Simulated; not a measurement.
Consider Cu.

Input

```
crystal:
  lattice:
    - [2.5340966698, 0.0, 0.0]
    - [-1.2670483349, 2.1945920917, 0.0]
    - [0.0, 0.0, 4.112571]
  atoms:
    - { symbol: Cu, position: [0.6666666667, 0.3333333333, 0.75] }
    - { symbol: Cu, position: [0.3333333333, 0.6666666667, 0.25] }
hamiltonian:
  xc: pbe0
  pseudopotentials: { kind: paw }
kpoints:
  mp_grid: { grid: [6, 6, 4] }
scf:
  occupations: { method: fermi_dirac, width: 0.05 }
output:
  forces: true
  stress: true
  eigenvalues: true
  write_density: true
  write_potential: true
  elf: true
  volumetric_format: npy
```

Run with:

```sh
dft run input.yaml --threads 2 --pin off --max-ram 5632MiB --backend cpu --events-out ev --progress --plain --runs-dir out
```

Below, planes, directions and counts refer to the conventional cell (a = 2.53 Å, b = 2.53 Å, c = 4.11 Å, α = 90.00°, β = 90.00°, γ = 120.00°).

Space group P6₃/mmc; a cell that goes back to a database of computed crystals (as listed there, or changed since), not necessarily the ambient phase; computed pressure about 8 GPa in this cell.

Theory: Kohn-Sham DFT of a periodic cell, PBE0, built-in PAW.

Q: What will maps of the valence pseudo-density and electron localisation function show?

A: Cu–Cu (2.52 Å): ρ at the midpoint is about 0.27 e/Å³; the ELF is about 0.20 at the midpoint (no localised pair shows between them).

Q: Does the calculation give a band gap?

A: It is gapless in this calculation (a metal or semimetal).

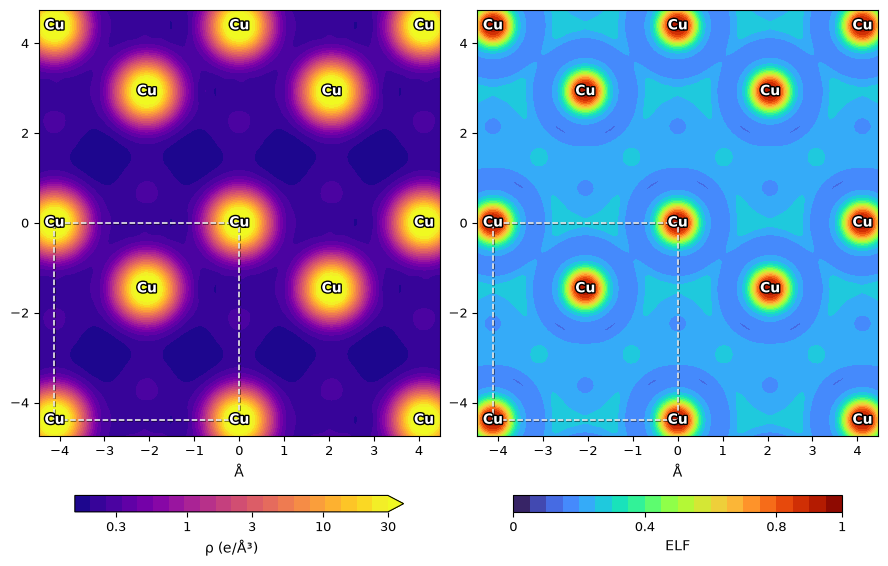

Computed valence pseudo-density and electron localisation function on the (110) plane of the conventional cell, in this order. 

Timing: the PBE0 single point behind this (2 atoms in its input) took 51 s on 2 threads of Intel Xeon at 2.5 GHz (Skylake/Cascade Lake), with a peak memory of 0.66 GiB. The host was shared, so the time is rough. The program was a development build.
